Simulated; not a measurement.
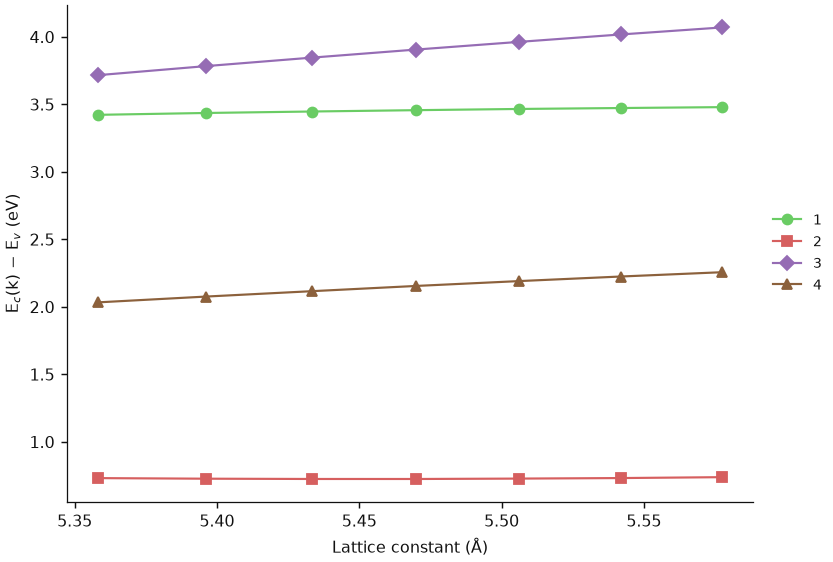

Lowest conduction level at each named k point, counted from the valence-band top at L. The curves are numbered.

System: rocksalt AgCl, space group Fm-3m (No. 225), 2 atoms in the primitive cell. The cell is scaled uniformly. Computed with an electronic-structure code: PBEsol, built-in PAW, no spin polarisation, no spin-orbit coupling, 8×8×8 k mesh, 420 eV cutoff, Fermi-Dirac smearing of 0.05 eV.

Question: Which curve belongs to which k point: K, L, X and Γ?

Answer: 1 is K; 2 is Γ; 3 is L; 4 is X. Γ stays within 0.01 eV, X rises by 0.23 eV, K rises by 0.06 eV and L rises by 0.35 eV.

Question: Which of these conduction levels is lowest, and does that change?

Answer: The lowest is the one at Γ, over the whole range, so among these points the gap stays indirect.

The PAW data sets were made with another functional. LDA, GGA and most meta-GGA functionals understate gaps.

Wall time of the runs with 2 atoms in the input: PBEsol single point (6 runs), 1.1 to 1.6 s each; PBEsol band structure, 3.8 s. They ran on 2 threads of Intel Xeon Platinum 8259CL (Skylake/Cascade Lake). This isn't a like-for-like benchmark. The hosts were shared with other jobs. The program was a development build.
